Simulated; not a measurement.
# KRb2InF6: single-point calculation

The run: single-point calculation of KRb2InF6 (10 atoms in the cell). Method and program: DFT, r2SCAN, plane waves, PAW, no spin polarisation.

The structure derives from an entry of the Crystallography Open Database. The geometry comes from this level: r2SCAN. It belongs to a series of runs on one base structure; here: volume +6%. Figures and captions count atoms from 1; the log counts them from 0 in places.

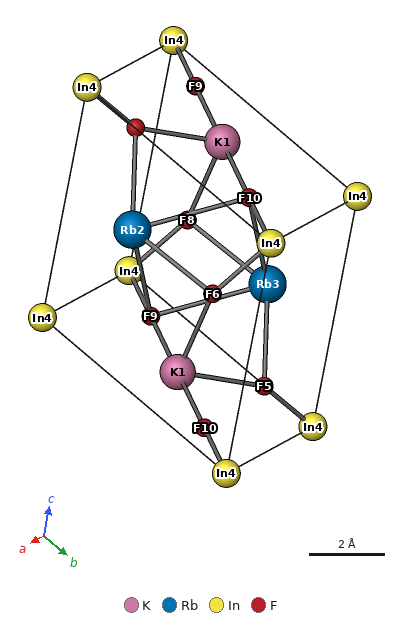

**Figure 1.** The structure (ball-and-stick view of the cell of the calculation, seen slightly off an axis; atoms are numbered from 1 in the order of the input). An atom can appear more than once, as a periodic image.

## Results in brief

| quantity | value |
| --- | --- |
| outcome | converged |
| space group (tolerance 0.01 Å) | I4/m (87) |
| electrons treated | 82 |
| free energy | −18581.2645 eV |
| Fermi energy | 0.492 eV |
| gap on the k-point mesh | 6.05 eV |
| pressure | −2.84 GPa |
| largest force (length of the vector) | 0.418 eV/Å |
| hardware | 2 threads of Arm Neoverse V2, 24 GiB of memory available, shared host |
| wall time | 18 s (CPU time 35 s) |
| peak memory | 1.1 GiB |

## The input
```yaml
crystal:
  lattice:
    - [-3.2366273347, 3.2366273347, 4.7211562826]
    - [3.2366273347, -3.2366273347, 4.7211562826]
    - [3.2366273347, 3.2366273347, -4.7211562826]
  atoms:
    - { symbol: K, position: [0.5, 0.5, 0.0] }
    - { symbol: Rb, position: [0.75, 0.25, 0.5] }
    - { symbol: Rb, position: [0.25, 0.75, 0.5] }
    - { symbol: In, position: [0.0, 0.0, 0.0] }
    - { symbol: F, position: [0.2852485482, 0.8395597245, 0.1248082727] }
    - { symbol: F, position: [0.8395597245, 0.7147514518, 0.5543111762] }
    - { symbol: F, position: [0.7147514518, 0.1604402755, 0.8751917273] }
    - { symbol: F, position: [0.1604402755, 0.2852485482, 0.4456888238] }
    - { symbol: F, position: [0.2252094127, 0.2252094127, 0.0] }
    - { symbol: F, position: [0.7747905873, 0.7747905873, 0.0] }
kpoints:
  mp_grid: { grid: [6, 6, 6] }
hamiltonian:
  xc: r2scan
scf:
  occupations: { method: fixed }
  n_extra_bands: 6
output:
  forces: true
  stress: true
  eigenvalues: true
```

Launch command:
```bash
dft run input.yaml --threads 2 --pin off --max-ram 3686MiB --backend cpu --events-out ev --progress --plain --runs-dir out
```

## Output
```
scf.n_extra_bands = 6 over 41 filled bands (N_el = 82.0): the run solves 47 bands
Engine: dft, aarch64-unknown-linux-gnu
Pseudopotentials: kind: paw
Pseudopotential: K, paw, valence charge 9, recommended cutoff 500 eV (meta_gga), K.paw
Pseudopotential: Rb, paw, valence charge 9, recommended cutoff 500 eV (meta_gga), Rb.paw
Pseudopotential: In, paw, valence charge 13, recommended cutoff 500 eV (meta_gga), In.paw
Pseudopotential: F, paw, valence charge 7, recommended cutoff 500 eV (meta_gga), F.paw
Functional definition: r2SCAN
  parameter k0 = 0.174
  parameter k1 = 0.065
  parameter a1 = 4.9479
  exchange = r2scan_x(k0 = k0, k1 = k1, a1 = a1)
  correlation = r2scan_c
Crystal: 10 atoms, lattice volume = 197.831 Å³
Basis set: ecut = 500 eV, 5021 PW (Γ), exchange–correlation on 192×192×192 points (64 copies of the dense FFT grid, shifted against one another)
Bands: 47, of which v1, the nominal top of the filled ones, is band 41 counted from 1 (40 counted from 0)
Symmetry: 8 space group operations
Space group: I4/m (ITA 87), of the structure as read, at distance tolerance 5.8e-5 Å
k-points: 36 of 216
Non-local potential: K, projectors of the file, l = 0: 3, l = 1: 2, l = 2: 2
Non-local potential: Rb, projectors of the file, l = 0: 3, l = 1: 2, l = 2: 2
Non-local potential: In, projectors of the file, l = 0: 2, l = 1: 2, l = 2: 2, l = 3: 2
Non-local potential: F, projectors of the file, l = 0: 2, l = 1: 2, l = 2: 1
PAW form: soft (Blöchl's): semilocal exchange-correlation on the pseudo side does not see the compensation charge
PAW frozen core: K, regenerated for the run's functional (the file was generated under x = pbe(κ = 0.804, μ = 0.2195149727645171), c = pbe(β = 0.06672455060314922))
PAW frozen core: Rb, regenerated for the run's functional (the file was generated under x = pbe(κ = 0.804, μ = 0.2195149727645171), c = pbe(β = 0.06672455060314922))
PAW frozen core: In, regenerated for the run's functional (the file was generated under x = pbe(κ = 0.804, μ = 0.2195149727645171), c = pbe(β = 0.06672455060314922))
PAW frozen core: F, regenerated for the run's functional (the file was generated under x = pbe(κ = 0.804, μ = 0.2195149727645171), c = pbe(β = 0.06672455060314922))
PAW one-centre angular grid: K, 302 points (default); XC on 160 Gauss nodes
PAW one-centre angular grid: Rb, 302 points (default); XC on 160 Gauss nodes
PAW one-centre angular grid: In, 590 points (default); XC on 289 of its mesh's 2783 points in the sphere
PAW one-centre angular grid: F, 302 points (default); XC on 160 Gauss nodes
Initial density: superposition of atomic densities (neutral atoms: chi_scale 0, normalization atom), corrected by the library's trained network
Initial wavefunctions: pseudopotential atomic-orbital guess
Functional: x = r2scan, c = r2scan; τ floored in thin density (d = 2e-4 eV/Å³)
SCF iter   1: F=—  HF=-18581.111273 eV  |F-HF|=—  |Δ(HF+E_count)|=         —  Δρ=8.13e-3  dr2=1.10e-1  dr2_τ=1.71e-1  ethr=1.77e-3  ⟨swp⟩=5.0  Hψ=5565  notcnv=0  defer=95
preconditioner: auto → Resta (q_TF=auto, 2.356 Å⁻¹)  ε∞=2.8  [insulator: Δε(μ)=6.257 eV  Ē_g=17.448 eV  n_scr=58 (ndim 8)  ℏωp=23.6 eV  f_vac=0.156  ε∞_Penn≈2.8]
SCF iter   2: F=—  HF=-18581.265747 eV  |F-HF|=—  |Δ(HF+E_count)|=   1.54e-1  Δρ=3.82e-3  dr2=1.20e-2  dr2_τ=2.39e-3  ethr=1.34e-4  ⟨swp⟩=3.0  Hψ=3567  notcnv=0  defer=144
SCF iter   3: F=—  HF=-18581.265132 eV  |F-HF|=—  |Δ(HF+E_count)|=   6.15e-4  Δρ=1.37e-3  dr2=2.50e-3  dr2_τ=2.95e-4  ethr=1.46e-5  ⟨swp⟩=3.0  Hψ=3092  notcnv=0  defer=144
SCF iter   4: F=—  HF=-18581.264646 eV  |F-HF|=—  |Δ(HF+E_count)|=   4.86e-4  Δρ=2.66e-4  dr2=7.20e-5  dr2_τ=1.12e-5  ethr=3.05e-6  ⟨swp⟩=2.0  Hψ=2354  notcnv=0  defer=144
SCF iter   5: F=—  HF=-18581.264496 eV  |F-HF|=—  |Δ(HF+E_count)|=   1.49e-4  Δρ=5.65e-5  dr2=5.35e-6  dr2_τ=8.11e-7  ethr=8.78e-8  ⟨swp⟩=2.0  Hψ=3050  notcnv=0  defer=144
SCF iter   6: F=—  HF=-18581.264499 eV  |F-HF|=—  |Δ(HF+E_count)|=   2.30e-6  Δρ=3.33e-5  dr2=1.37e-6  dr2_τ=1.49e-7  ethr=6.53e-9  ⟨swp⟩=2.0  Hψ=2987  notcnv=0  defer=144
SCF iter   7: F=—  HF=-18581.264499 eV  |F-HF|=—  |Δ(HF+E_count)|=   4.42e-8  Δρ=8.52e-6  dr2=1.05e-7  dr2_τ=1.32e-8  ethr=1.67e-9  ⟨swp⟩=2.0  Hψ=3002  notcnv=0  defer=144
SCF iter   8: F=-18581.264499 eV  HF=-18581.264499 eV  |F-HF|=3.83e-9  |Δ(HF+E_count)|=   1.00e-7  Δρ=2.01e-6  dr2=8.54e-9  dr2_τ=5.42e-10  ethr=1.22e-10  ⟨swp⟩=13.5  Hψ=8868  notcnv=0
SCF 1 converged in 8 iterations: F = -18581.264499 eV  dr2 = 8.54e-9
  greatest PAW one-centre occupation: 0.992 electrons in one spin orbital (limit 2), on the In atom at site 3 (counted from 0), in its partial waves of l = 2
SCF converged after 8 iterations
Free energy (F): -18581.264499 eV
Harris-Foulkes:  -18581.264499 eV  (|F-HF|=3.83e-9)
Internal energy: -18581.264499 eV  (E = F + TS)
E sigma→0 (E₀):  -18581.264499 eV
Fermi energy:    0.492034 eV
--- Per-component energies (eV) ---
  E_band       = -621.553874
  E_kinetic    = 2133.477531
  E_local      = -7198.936549  (includes V_loc(G=0)·N_el)
  E_nonlocal   = 1166.049730
  E_hartree    = 2662.068121
  E_xc         = -1059.293045
  E_vxc        = -1293.193272  (∫ρ·V_xc dr)
  E_paw        = -11467.489386  (= ΣΔE_a)
  E_vpaw       = -840.636214  (= ΣTr[D̂ρ^β])
  E_aug_tail   = 0.006265  (compensation charges beyond the density's cutoff)
  E_vtau       = 87.540281  (kinetic-family band-sum trace: ∫τ·v_τ [+ j·A + Jᵃ·Aᵃ] dr)
  E_ewald      = -4817.434321
  E_core_change = 0.287157  (= ΣΔE_core)
  E_smearing   = -0.000000  (= −TS)
  E_closure    = -0.000000  (closes the sum)
  Σ components = -18581.264499   (vs F -18581.264499, Δ=0.00e0)
--- Forces (eV/Å), atoms counted from 1 ---
  atom   1  K      0.00000000    -0.00000000     0.00000000
  atom   2  Rb     0.00000000    -0.00000000     0.00000000
  atom   3  Rb     0.00000000     0.00000000     0.00000000
  atom   4  In    -0.00000000     0.00000000     0.00000000
  atom   5  F      0.21110685    -0.36084271     0.00000000
  atom   6  F      0.36084271     0.21110685     0.00000000
  atom   7  F     -0.21110685     0.36084271     0.00000000
  atom   8  F     -0.36084271    -0.21110685     0.00000000
  atom   9  F     -0.00000000     0.00000000    -0.41211848
  atom  10  F      0.00000000     0.00000000     0.41211848
  max |Σ_I F_I| component: 1.11e-16 eV/Å
--- Stress (GPa, compression-positive) ---
       -2.746034      -0.000001       0.000000
        0.000001      -2.746034       0.000000
        0.000000       0.000000      -3.016090
  P = ⅓ Tr σ = -2.8361 GPa (-28.361 kbar)
--- Band table (eV; the first three rows and the last of 36) ---
  k-point 0: bands = ["-25.7936", "-22.9447", "-22.9156", "-20.0439", "-19.8789", "-19.8768", "-19.8614", "-19.8328", "-19.8328", "-10.1671", "-10.1671", "-10.1574", "-10.0913", "-10.0868", "-8.5822", "-8.5670", "-8.5670", "-6.6013", "-6.6013", "-6.4583", "-6.4583", "-6.4516", "-6.4342", "-2.7597", "-1.0454", "-1.0454", "-1.0404", "-0.2802", "-0.2596", "-0.2596", "0.0548", "0.1179", "0.1179", "0.2128", "0.2601", "0.2601", "0.2680", "0.2966", "0.3410", "0.4191", "0.4191", "6.5398", "10.1728", "10.2558", "10.5958", "10.6184", "10.6184"]
  k-point 1: bands = ["-25.7934", "-22.9421", "-22.9169", "-20.0512", "-19.8823", "-19.8760", "-19.8621", "-19.8353", "-19.8235", "-10.1667", "-10.1664", "-10.1570", "-10.0995", "-10.0893", "-8.5815", "-8.5659", "-8.5500", "-6.5920", "-6.5625", "-6.4772", "-6.4549", "-6.4445", "-6.4284", "-2.7208", "-1.1395", "-1.0559", "-1.0484", "-0.3233", "-0.2392", "-0.2359", "0.0568", "0.0576", "0.0917", "0.1479", "0.1892", "0.1997", "0.2824", "0.3548", "0.3888", "0.4215", "0.4250", "6.8470", "9.9656", "10.4191", "10.7501", "10.7516", "10.9273"]
  k-point 2: bands = ["-25.7932", "-22.9368", "-22.9195", "-20.0592", "-19.8801", "-19.8704", "-19.8635", "-19.8422", "-19.8233", "-10.1658", "-10.1650", "-10.1560", "-10.0999", "-10.0880", "-8.5802", "-8.5638", "-8.5458", "-6.5730", "-6.5112", "-6.4826", "-6.4450", "-6.4361", "-6.4170", "-2.7005", "-1.1433", "-1.0762", "-1.0639", "-0.4466", "-0.1943", "-0.1548", "-0.0530", "-0.0037", "0.0658", "0.0975", "0.1218", "0.1406", "0.2668", "0.3175", "0.3607", "0.4341", "0.4492", "7.4923", "9.6419", "10.6685", "10.7388", "11.1099", "11.1160"]
  k-point 35: bands = ["-25.7931", "-22.9293", "-22.9269", "-20.0705", "-19.8818", "-19.8596", "-19.8583", "-19.8343", "-19.8343", "-10.1651", "-10.1651", "-10.1552", "-10.0959", "-10.0842", "-8.5733", "-8.5664", "-8.5664", "-6.5557", "-6.5557", "-6.4657", "-6.4657", "-6.4185", "-6.3905", "-2.6990", "-1.0688", "-1.0688", "-1.0495", "-0.5068", "-0.1718", "-0.1718", "-0.0782", "0.0734", "0.0734", "0.1160", "0.1270", "0.2535", "0.2535", "0.2606", "0.2606", "0.2750", "0.4555", "7.7503", "9.1937", "10.6863", "10.7281", "11.3478", "11.5828"]
```

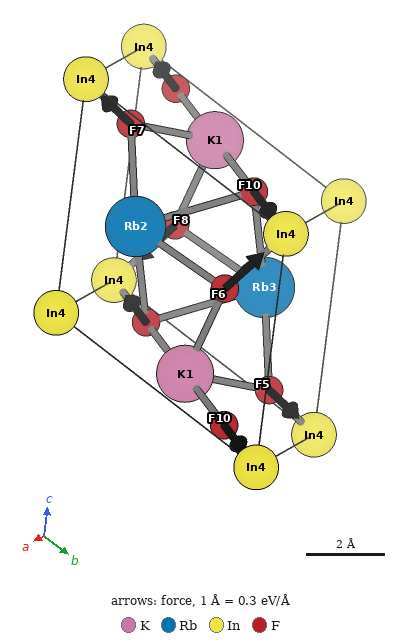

**Figure 2.** Forces on the atoms as black arrows (ball-and-stick view of the cell of the calculation, seen slightly off an axis; atoms are numbered from 1 in the order of the input). The largest act on F5, F6, F7, F8 (0.42 eV/Å); F9, F10 (0.41 eV/Å). The geometry is not a stationary point of this energy.
